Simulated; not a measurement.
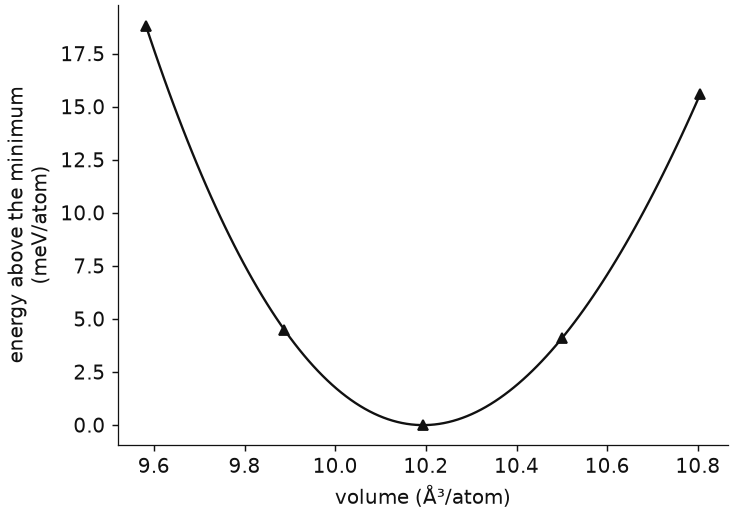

The figure shows the energy above the minimum against volume.

Computed with an electronic-structure code: third-order Birch-Murnaghan fit to density functional energies at scaled volumes of the given relaxed cell, shape and atoms relaxed at each volume (as far as symmetry leaves them free); energies count from the fitted minimum; plane waves with PAW datasets, Γ-centred k mesh. Level: PBE, no spin polarisation.

Q: For which of these solids was it computed?
A. CdSe, P6_3mc (No. 186)
B. CaB₆, Pm-3m (No. 221)
C. FeSi, P2_13 (No. 198)

A: B, CaB₆: energy above the minimum from 0.0 meV/atom to 18.8 meV/atom, V0 10.19 Å³/atom, B0 149 GPa. The others give: FeSi, energy above the minimum from 0.0 meV/atom to 30.3 meV/atom, V0 11 Å³/atom, B0 218 GPa; CdSe, energy above the minimum from 0.0 meV/atom to 16.7 meV/atom, V0 29.76 Å³/atom, B0 44.6 GPa.

For CaB₆, limits of the calculation: a crossing between the sampled k points may be missed.

For CdSe, limits of the calculation: a crossing between the sampled k points may be missed.

For FeSi, limits of the calculation: a crossing between the sampled k points may be missed; run without spin, though Fe often carries a moment.

Cost: 15 of the runs behind this (inputs of 4 to 8 atoms) took 4.7 to 77 s of wall time each (median 38 s), on 1 to 2 threads of various AMD EPYC and Arm Neoverse processors. The hosts were shared with other jobs. The program was a development build.
